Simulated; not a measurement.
System: In₂O₃, space group R-3c (No. 167).

Starting cell:
```cif
data_structure
_symmetry_space_group_name_H-M 'P 1'
_symmetry_Int_Tables_number 1
_cell_length_a 5.8024
_cell_length_b 5.8024
_cell_length_c 5.8024
_cell_angle_alpha 56.669
_cell_angle_beta 56.669
_cell_angle_gamma 56.669
_cell_volume 127.51
loop_
_atom_site_label
_atom_site_type_symbol
_atom_site_fract_x
_atom_site_fract_y
_atom_site_fract_z
_atom_site_occupancy
In1 In 0.35707 0.35707 0.35707 1
In2 In 0.14293 0.14293 0.14293 1
In3 In 0.64293 0.64293 0.64293 1
In4 In 0.85707 0.85707 0.85707 1
O1 O 0.54657 0.95343 0.25000 1
O2 O 0.25000 0.54657 0.95343 1
O3 O 0.95343 0.25000 0.54657 1
O4 O 0.45343 0.04657 0.75000 1
O5 O 0.75000 0.45343 0.04657 1
O6 O 0.04657 0.75000 0.45343 1
```

Method: third-order Birch-Murnaghan fit to density functional energies at scaled volumes of the given relaxed cell, shape and atoms relaxed at each volume (as far as symmetry leaves them free); energies count from the fitted minimum; plane waves with PAW datasets, Γ-centred k mesh. Level: r2SCAN, no spin polarisation.

- wave cutoff: 500 eV
- k mesh: 6×6×6
- occupations: Gaussian
- smearing width: 0.02 eV

What does the calculation give for the energy above the minimum, pressure and gap on the k mesh against volume? The volume takes the values 11.986, 12.369, 12.751, 13.134, 13.516 Å³/atom.

A third-order Birch–Murnaghan fit gives V0 = 12.75 Å³/atom, B0 = 173 GPa and B′ = 4.1. The energy above the minimum is 27.6 meV/atom at volume 11.986 Å³/atom and 22.4 meV/atom at 13.516 Å³/atom; the lowest computed point is at volume 12.751 Å³/atom (0.0 meV/atom), and no other minimum shows. The pressure falls from 12.13 GPa at volume 11.986 Å³/atom to −8.92 GPa at 13.516 Å³/atom, and changes sign near 12.75 Å³/atom. The gap on the k mesh stays open and runs from 2.184 eV at volume 11.986 Å³/atom to 1.413 eV at 13.516 Å³/atom.

| volume (Å³/atom) | energy above the minimum (meV/atom) | pressure (GPa) | gap on the k mesh (eV) |
| --- | --- | --- | --- |
| 11.986 | 27.6 | 12.13 | 2.184 |
| 12.369 | 6.6 | 5.63 | 1.997 |
| 12.751 | 0.0 | 0.01 | 1.804 |
| 13.134 | 5.9 | −4.80 | 1.606 |
| 13.516 | 22.4 | −8.92 | 1.413 |

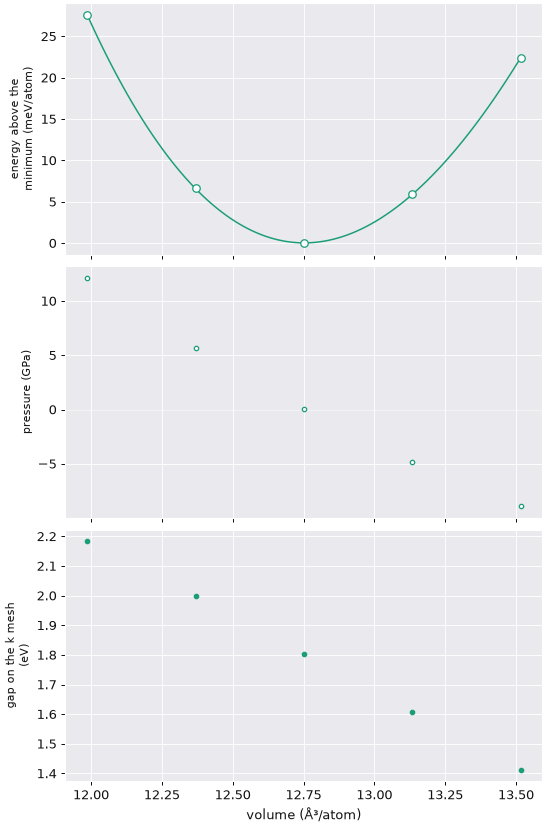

Wall time of the runs with 10 atoms in the input, where recorded: r2SCAN cell relaxation, 54 s on 2 threads of Intel Xeon Platinum 8488C (Sapphire Rapids); r2SCAN fixed-volume relaxation (4 runs), 57 to 72 s each on 2 threads of Arm Neoverse V2. Launch command: `dft run input.yaml --threads 2 --pin off --max-ram 5120MiB --backend cpu --events-out ev --progress --plain --runs-dir out`. This isn't a like-for-like benchmark. The hosts were shared with other jobs. The program was a development build.
